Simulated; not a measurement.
# From AlGaN$_{2}$ to AlGa$_{5}$N$_{6}$

System: AlGaN$_{2}$ (12 atoms in the cell).
Method of run 1: DFT PBE, scalar-relativistic, plane waves, PAW, no spin polarisation.
System of run 2: AlGa$_{5}$N$_{6}$ (12 atoms in the cell).

On run 1: The structure derives from a Materials Project entry. On run 2: The structure derives from a Materials Project entry. It belongs to a series of runs on one base structure; here: superlattice of 1 and 5 planes along [1 1 0]. Text and figures count atoms from 1; the logs count them from 0 in places.

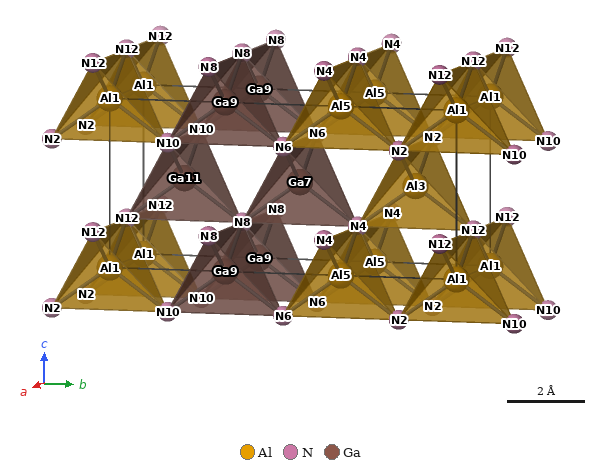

Figure 1. The structure as given in the input (polyhedral view of the cell of the calculation, set on other vectors, seen slightly off an axis; polyhedra are completed across the faces of the cell; atoms are numbered from 1 in the order of the input).

**Input, run 1**
```yaml
crystal:
  lattice:
    - [-3.1648526361, 0.0, 0.0]
    - [0.0, 4.4757775208, 0.0]
    - [0.0, 0.0, -9.4945579082]
  atoms:
    - { symbol: Al, position: [0.0, 0.0, 0.0] }
    - { symbol: "N", position: [1.0, 0.25, 0.8333333333] }
    - { symbol: Al, position: [0.5, 0.5, 0.8333333333] }
    - { symbol: "N", position: [0.5, 0.75, 0.6666666667] }
    - { symbol: Al, position: [1.0, 0.0, 0.6666666667] }
    - { symbol: "N", position: [1.0, 0.25, 0.5] }
    - { symbol: Ga, position: [0.5, 0.5, 0.5] }
    - { symbol: "N", position: [0.5, 0.75, 0.3333333333] }
    - { symbol: Ga, position: [1.0, 0.0, 0.3333333333] }
    - { symbol: "N", position: [1.0, 0.25, 0.1666666667] }
    - { symbol: Ga, position: [0.5, 0.5, 0.1666666667] }
    - { symbol: "N", position: [0.5, 0.75, 0.0] }
basis:
  ecutwfc: 420
kpoints:
  mp_grid: { grid: [8, 6, 4] }
hamiltonian:
  xc: pbe
scf:
  occupations: { method: gaussian, width: 0.02 }
output:
  forces: true
  stress: true
  eigenvalues: true
  populations: true
relax:
  adjacent_minimum: "off"
  f_tol: 0.01
  max_steps: 45
  cell: { stress_tol: 0.05 }
```

Launched with:
```bash
dft run input.yaml --threads 2 --pin off --max-ram 5120MiB --backend cpu --events-out ev --progress --plain --runs-dir out
```

Hardware: 2 threads of AMD EPYC (Zen 5), 32 GiB of memory available, shared host.

**Output, shortened to warnings, some set-up lines, iterations and results (run 1)**
```
Basis set: ecut = 420 eV, 2623 PW (Γ), exchange–correlation on 48×60×128 points (8 copies of the dense FFT grid, shifted against one another)
Symmetry: 4 space group operations
k-points: 60 of 192 (time reversal used)
Initial density: superposition of atomic densities (neutral atoms: chi_scale 0, normalization atom), corrected by the library's trained network
[...]
SCF iter   1: F=—  HF=-15276.158691 eV  |F-HF|=—  |Δ(HF+E_count)|=         —  Δρ=1.26e-3  dr2=7.98e-3  ethr=1.77e-3  ⟨swp⟩=7.5  Hψ=12802  notcnv=0  defer=21
SCF iter   2: F=—  HF=-15276.157920 eV  |F-HF|=—  |Δ(HF+E_count)|=   7.71e-4  Δρ=7.58e-4  dr2=1.29e-3  ethr=1.02e-5  ⟨swp⟩=2.1  Hψ=6083  notcnv=0  defer=370
SCF iter   3: F=—  HF=-15276.157835 eV  |F-HF|=—  |Δ(HF+E_count)|=   8.51e-5  Δρ=3.36e-4  dr2=3.13e-4  ethr=1.66e-6  ⟨swp⟩=2.5  Hψ=4522  notcnv=0  defer=370
SCF iter   4: F=—  HF=-15276.157800 eV  |F-HF|=—  |Δ(HF+E_count)|=   3.55e-5  Δρ=1.12e-4  dr2=1.53e-5  ethr=4.01e-7  ⟨swp⟩=2.3  Hψ=3986  notcnv=0  defer=370
SCF iter   5: F=—  HF=-15276.157939 eV  |F-HF|=—  |Δ(HF+E_count)|=   1.40e-4  Δρ=6.12e-5  dr2=4.54e-6  ethr=1.97e-8  ⟨swp⟩=2.0  Hψ=5015  notcnv=0  defer=370
[... 33 lines ...]
SCF iter   6: F=-15276.303585 eV  HF=-15276.303585 eV  |F-HF|=1.82e-12  |Δ(HF+E_count)|=  9.09e-12  Δρ=2.54e-8  dr2=5.20e-13  ethr=1.00e-12  ⟨swp⟩=1.0  Hψ=3060  notcnv=0
SCF iter   7: F=-15276.303585 eV  HF=-15276.303585 eV  |F-HF|=0.00e0  |Δ(HF+E_count)|=  1.82e-12  Δρ=7.58e-9  dr2=4.77e-14  ethr=1.00e-12  ⟨swp⟩=1.0  Hψ=3060  notcnv=0
SCF iter   8: F=-15276.303585 eV  HF=-15276.303585 eV  |F-HF|=1.82e-12  |Δ(HF+E_count)|=  1.82e-12  Δρ=3.88e-9  dr2=1.17e-14  ethr=1.00e-12  ⟨swp⟩=2.0  Hψ=6854  notcnv=0
SCF 5 converged in 8 iterations: F = -15276.303585 eV  dr2 = 1.17e-14
relax step   5: F+E_penalty+E_count = -15276.30358470 eV  Δ(F+E_penalty+E_count) = +4.489e-5 eV  max|allowed force component| = 7.445e-3 eV/Å  Δτ_max = 0.0000 Å  P = -0.010 …
basis re-selected at this cell: Δ(F+E_penalty+E_count) = +4.489e-5 eV, ΔP = -0.001 GPa vs the last step (what re-selecting the basis moved, of the pressure what is left beyond the Pulay correction that the steps carried, after the strain that the cell walked since its last selection, with what the …
SCF converged after 8 iterations
Free energy (F): -15276.303585 eV
Harris-Foulkes:  -15276.303585 eV  (|F-HF|=1.82e-12)
Internal energy: -15276.303585 eV  (E = F + TS)
E sigma→0 (E₀):  -15276.303585 eV
Fermi energy:    9.508100 eV
--- Per-component energies (eV) ---
  E_band       = -17.259336
  E_kinetic    = 1213.222544
  E_local      = -8819.938225  (includes V_loc(G=0)·N_el)
  E_nonlocal   = 1588.450202
  E_hartree    = 4052.964613
  E_xc         = -689.892470
  E_vxc        = -723.667518  (∫ρ·V_xc dr)
  E_paw        = -8145.809941  (= ΣΔE_a)
  E_vpaw       = -1381.255979  (= ΣTr[D̂ρ^β])
  E_aug_tail   = 0.000414  (compensation charges beyond the density's cutoff)
  E_ewald      = -4475.300721
  E_smearing   = -0.000000  (= −TS)
  E_closure    = 0.000000  (closes the sum)
  Σ components = -15276.303585   (vs F -15276.303585, Δ=0.00e0)
--- Forces (eV/Å), atoms counted from 1 ---
  atom   1  Al     0.00000000    -0.00239580    -0.00027226
  atom   2  N      0.00000000    -0.00249050     0.00000000
  atom   3  Al     0.00000000     0.00185365     0.00000000
  atom   4  N      0.00000000    -0.00006170    -0.00391730
  atom   5  Al     0.00000000    -0.00239580     0.00027226
  atom   6  N      0.00000000     0.00021950     0.00084688
  atom   7  Ga     0.00000000     0.00001448     0.00673209
  atom   8  N      0.00000000    -0.00236081     0.00000000
  atom   9  Ga     0.00000000     0.00744486     0.00000000
  atom  10  N      0.00000000     0.00021950    -0.00084688
  atom  11  Ga     0.00000000     0.00001448    -0.00673209
  atom  12  N      0.00000000    -0.00006170     0.00391730
  max |Σ_I F_I| component: 1.46e-7 eV/Å
--- Stress (GPa, compression-positive) ---
       -0.028748       0.000000       0.000000
        0.000000      -0.015573       0.000000
        0.000000       0.000000       0.014662
  P = ⅓ Tr σ = -0.0099 GPa (-0.099 kbar)
--- Relaxed structure (4 steps of the walk, 4 accepted, 1 SCFs on fresh bases) ---
[...]
```

The input of run 2 differs as follows (lines with − go, lines with + come):
```diff
-    - [-3.1648526361, 0.0, 0.0]
-    - [0.0, 4.4757775208, 0.0]
-    - [0.0, 0.0, -9.4945579082]
+    - [-3.1990781656, 0.0, 0.0]
+    - [0.0, 4.5241797289, 0.0]
+    - [0.0, 0.0, -9.5972344968]
-    - { symbol: "N", position: [1.0, 0.25, 0.8333333333] }
-    - { symbol: Al, position: [0.5, 0.5, 0.8333333333] }
+    - { symbol: "N", position: [0.0, 0.25, 0.8333333333] }
+    - { symbol: Ga, position: [0.5, 0.5, 0.8333333333] }
-    - { symbol: Al, position: [1.0, 0.0, 0.6666666667] }
-    - { symbol: "N", position: [1.0, 0.25, 0.5] }
+    - { symbol: Ga, position: [0.0, 0.0, 0.6666666667] }
+    - { symbol: "N", position: [0.0, 0.25, 0.5] }
-    - { symbol: Ga, position: [1.0, 0.0, 0.3333333333] }
+    - { symbol: Ga, position: [0.0, 0.0, 0.3333333333] }
-    - { symbol: "N", position: [0.5, 0.75, 0.0] }
+    - { symbol: "N", position: [0.5, 0.75, 1.0] }
```

How does run 2 compare with run 1?

The total energies belong to different systems, so their difference says nothing on which is more stable or more accurate. The gap on the mesh goes from 2.38 to 1.84 eV. The volume per atom goes from 11.20 to 11.57 Å³. The SCF takes 37 iterations over all geometry steps against 33. On the same kind of shared host run 2 took about 1.5 times as long.

**Output, shortened to warnings, some set-up lines, iterations and results (run 2)**
```
Basis set: ecut = 420 eV, 2721 PW (Γ), exchange–correlation on 48×64×144 points (8 copies of the dense FFT grid, shifted against one another)
Symmetry: 4 space group operations
k-points: 60 of 192 (time reversal used)
Initial density: superposition of atomic densities (neutral atoms: chi_scale 0, normalization atom), corrected by the library's trained network
[...]
SCF iter   1: F=—  HF=-21763.637149 eV  |F-HF|=—  |Δ(HF+E_count)|=         —  Δρ=8.37e-4  dr2=1.09e-3  ethr=1.77e-3  ⟨swp⟩=6.6  Hψ=13683  notcnv=0  defer=36
SCF iter   2: F=—  HF=-21763.637989 eV  |F-HF|=—  |Δ(HF+E_count)|=   8.40e-4  Δρ=4.95e-4  dr2=2.44e-4  ethr=1.11e-6  ⟨swp⟩=2.0  Hψ=7278  notcnv=0  defer=220
SCF iter   3: F=—  HF=-21763.638223 eV  |F-HF|=—  |Δ(HF+E_count)|=   2.34e-4  Δρ=1.93e-4  dr2=5.74e-5  ethr=2.49e-7  ⟨swp⟩=2.0  Hψ=5753  notcnv=0  defer=220
SCF iter   4: F=—  HF=-21763.638410 eV  |F-HF|=—  |Δ(HF+E_count)|=   1.87e-4  Δρ=6.62e-5  dr2=5.46e-6  ethr=5.85e-8  ⟨swp⟩=2.0  Hψ=6094  notcnv=0  defer=220
SCF iter   5: F=—  HF=-21763.638412 eV  |F-HF|=—  |Δ(HF+E_count)|=   1.60e-6  Δρ=3.62e-5  dr2=1.38e-6  ethr=5.57e-9  ⟨swp⟩=2.0  Hψ=5900  notcnv=0  defer=220
[... 39 lines ...]
SCF iter   6: F=-21763.730853 eV  HF=-21763.730853 eV  |F-HF|=7.28e-12  |Δ(HF+E_count)|=    0.00e0  Δρ=1.73e-8  dr2=4.39e-13  ethr=1.00e-12  ⟨swp⟩=1.0  Hψ=3660  notcnv=0
SCF iter   7: F=-21763.730853 eV  HF=-21763.730853 eV  |F-HF|=0.00e0  |Δ(HF+E_count)|=  7.28e-12  Δρ=3.65e-9  dr2=1.65e-14  ethr=1.00e-12  ⟨swp⟩=1.0  Hψ=3660  notcnv=0
SCF iter   8: F=-21763.730853 eV  HF=-21763.730853 eV  |F-HF|=7.28e-12  |Δ(HF+E_count)|=  7.28e-12  Δρ=1.78e-9  dr2=2.90e-15  ethr=1.00e-12  ⟨swp⟩=1.2  Hψ=7681  notcnv=0
SCF 6 converged in 8 iterations: F = -21763.730853 eV  dr2 = 2.90e-15
relax step   6: F+E_penalty+E_count = -21763.73085280 eV  Δ(F+E_penalty+E_count) = +1.047e-4 eV  max|allowed force component| = 2.923e-3 eV/Å  Δτ_max = 0.0000 Å  P = -0.002 …
basis re-selected at this cell: Δ(F+E_penalty+E_count) = +1.047e-4 eV, ΔP = -0.001 GPa vs the last step (what re-selecting the basis moved, of the pressure what is left beyond the Pulay correction that the steps carried, after the strain that the cell walked since its last selection, with what the …
SCF converged after 8 iterations
Free energy (F): -21763.730853 eV
Harris-Foulkes:  -21763.730853 eV  (|F-HF|=7.28e-12)
Internal energy: -21763.730853 eV  (E = F + TS)
E sigma→0 (E₀):  -21763.730853 eV
Fermi energy:    9.846112 eV
--- Per-component energies (eV) ---
  E_band       = -59.237242
  E_kinetic    = 1388.424779
  E_local      = -10884.624737  (includes V_loc(G=0)·N_el)
  E_nonlocal   = 2426.473065
  E_hartree    = 4998.185504
  E_xc         = -743.570589
  E_vxc        = -775.653341  (∫ρ·V_xc dr)
  E_paw        = -11196.628371  (= ΣΔE_a)
  E_vpaw       = -2210.228177  (= ΣTr[D̂ρ^β])
  E_aug_tail   = 0.000165  (compensation charges beyond the density's cutoff)
  E_ewald      = -7751.990667
  E_smearing   = -0.000000  (= −TS)
  E_closure    = -0.000000  (closes the sum)
  Σ components = -21763.730853   (vs F -21763.730853, Δ=0.00e0)
--- Forces (eV/Å), atoms counted from 1 ---
  atom   1  Al     0.00000000    -0.00239824     0.00000000
  atom   2  N      0.00000000     0.00153181     0.00147185
  atom   3  Ga     0.00000000    -0.00292347     0.00090727
  atom   4  N      0.00000000     0.00063069     0.00079097
  atom   5  Ga     0.00000000     0.00041911    -0.00078533
  atom   6  N      0.00000000     0.00053333     0.00000000
  atom   7  Ga     0.00000000    -0.00033698     0.00000000
  atom   8  N      0.00000000     0.00063069    -0.00079097
  atom   9  Ga     0.00000000     0.00041911     0.00078533
  atom  10  N      0.00000000     0.00153181    -0.00147185
  atom  11  Ga     0.00000000    -0.00292347    -0.00090727
  atom  12  N      0.00000000     0.00288568     0.00000000
  max |Σ_I F_I| component: 8.54e-8 eV/Å
--- Stress (GPa, compression-positive) ---
       -0.005897       0.000000       0.000000
        0.000000      -0.010777       0.000000
        0.000000       0.000000       0.012029
  P = ⅓ Tr σ = -0.0015 GPa (-0.015 kbar)
--- Relaxed structure (5 steps of the walk, 5 accepted, 1 SCFs on fresh bases) ---
[...]
```

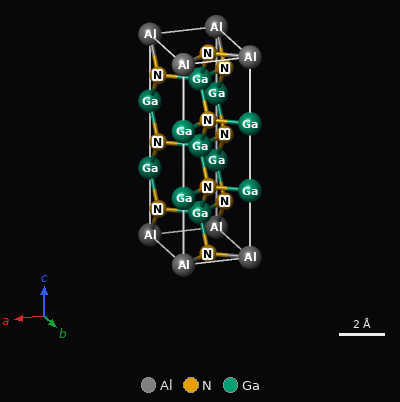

Figure 2. The input structure of run 2 (ball-and-stick view of the cell of the calculation, seen at an oblique angle).

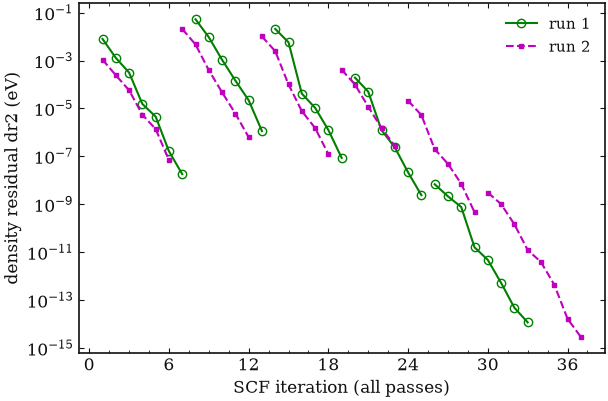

Figure 3. Convergence of the two runs: density residual dr2 against the SCF iteration. A break in a curve parts two SCF passes. Run 1 takes 33 iterations in all, and run 2 takes 37.

**The two runs side by side**

| quantity | run 1 | run 2 |
| --- | --- | --- |
| outcome | converged | converged |
| free energy per atom (eV) | −1273.0253 | −1813.6442 |
| gap on the mesh (eV) | 2.38 | 1.84 |
| pressure (GPa) | −0.01 | 0.00 |
| volume per atom (Å³) | 11.20 | 11.57 |
| largest force (eV/Å) | 0.007 | 0.003 |
| SCF iterations | 33 | 37 |
| irreducible k-points | 60 | 60 |
| wall time (shared host) | 28 s | 43 s |
